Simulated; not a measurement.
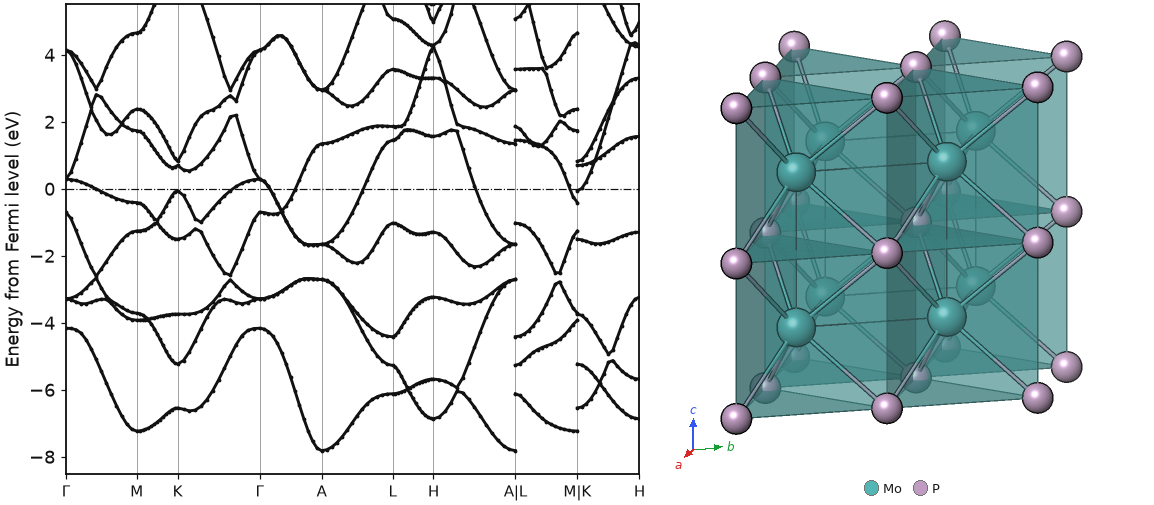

Describe the figure.

Band structure of MoP, space group P-6m2 (No. 187), 2 atoms in the cell (a = 3.223 Å, c = 3.191 Å (hexagonal axes)), beside the structure. Method: PBE, built-in PAW, no spin polarisation, no spin-orbit coupling, 10×10×8 k mesh, 420 eV cutoff, Fermi-Dirac smearing of 0.05 eV. Energies are counted from the Fermi level.

A metal: 2 bands cross the Fermi level along this path. At Γ the nearest levels lie 0.70 eV below and 0.28 eV above the Fermi level.

The k mesh is thin for a metal, so its Fermi level is uncertain.

The PBE band structure behind this (2 atoms in its input) took 2.9 s of wall time on 2 threads of Arm Neoverse V2, with a peak memory of 0.32 GiB. The host was shared with other jobs. The program was a development build.
